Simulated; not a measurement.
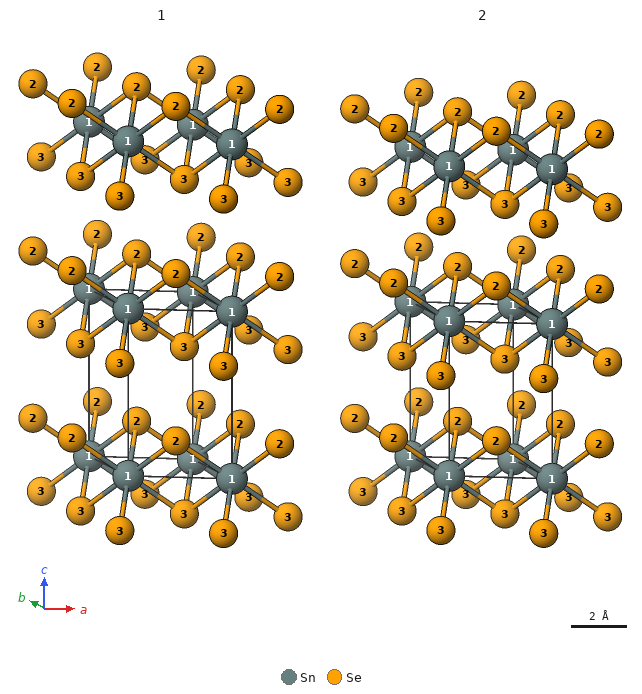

Two geometries of a crystal of SnSe2 (set up in P-3m1): one is the relaxed structure, the other was perturbed away from it. A ball-and-stick model of the cell of the calculation, repeated 1 × 1 × 2 with one cell outlined, seen slightly off an axis.

The calculation used an electronic-structure code, DFT PBEsol+D3(BJ), scalar-relativistic, plane waves, PAW. Set-up: plane-wave cutoff 420 eV; k-point mesh 12 × 12 × 6; occupations gaussian; smearing width 0.02 eV; no spin polarisation.

### Which is the distorted one, and what does the distortion cost?

Structure 1 is the perturbed one. The volume is changed by +10.0 %. The cell's shape and the atoms are relaxed at that volume. The drawn cell changes as follows: a = b 3.790 → 3.824 Å (+0.9 %), c 5.768 → 6.232 Å (+8.1 %); the volume changes by +10.0 %. The largest moves relative to the cell, 0.13 Å, are those of Se2 and Se3. Se3 goes along +c. Sn stays in place. Some distances before and after: Se–Sn 2.703 → 2.719 Å. The space group stays P-3m1 (No. 164). It costs 21.7 meV per atom. Pressure: 0.0 GPa before, −2.3 GPa after.

Wall times with 3 atoms in the input: PBEsol+D3(BJ) single point, 78 s; PBEsol+D3(BJ) fixed-volume relaxation, 98 s. They ran on one thread of Intel Xeon Platinum 8259CL (Skylake/Cascade Lake). Each time covers all that its run computed. The hosts were shared, and the program was a development build.
